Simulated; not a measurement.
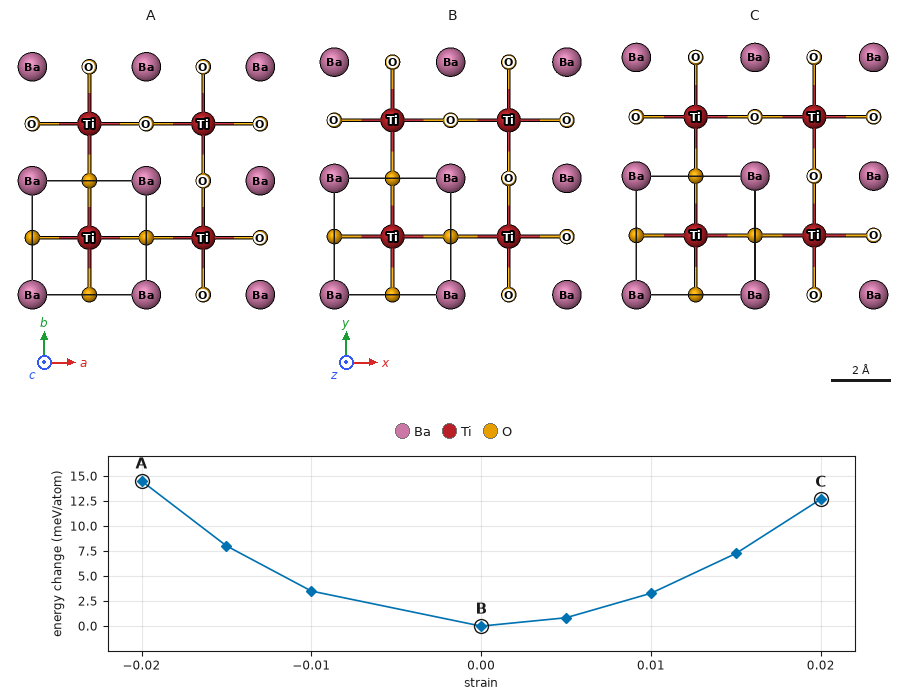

Solid BaTiO₃ (P4mm): the cell is strained equally along x and y, with the atoms kept at their fractional coordinates. x, y and z are the Cartesian axes of the input. The lettered frames are marked on the plot. The picture is a ball-and-stick view of the cell of the calculation, repeated 2 × 2 × 1 with one cell outlined, seen along the c axis.

All numbers below come from DFT r2SCAN, scalar-relativistic, plane waves, PAW. Settings: plane-wave cutoff 500 eV; k-point mesh 8 × 8 × 8; occupations gaussian; smearing width 0.05 eV; no spin polarisation. Energies (free energies at the smearing named) are counted from the relaxed crystal.

Q: Read off the main features of the energy profile.

A: Of the computed points the lowest is at the strain 0.00, 0.0 meV/atom. The curvature at zero strain, (1/V) d²E/dε², is about 840 GPa; it is C₁₁ + C₂₂ + 2C₁₂ with clamped ions. The distortion keeps the space group P4mm. At the strain −0.02 the cell of the drawing goes a 3.972 → 3.893 Å, b 3.972 → 3.893 Å.

The computed points:

```
strain  energy change (meV/atom)
−0.020                      14.5
−0.015                       8.0
−0.010                       3.5
 0.000                       0.0
 0.005                       0.8
 0.010                       3.3
 0.015                       7.3
 0.020                      12.7
```

Time and hardware: 8 of the runs behind this (r2SCAN single point; inputs of 5 atoms) needed 21 to 58 s of wall time each (median 43 s), on 1 to 2 threads of Intel Xeon Platinum 8259CL (Skylake/Cascade Lake) or Intel Xeon at 2.5 GHz (Skylake/Cascade Lake). The hosts were shared, so the times are rough. The program was a development build.
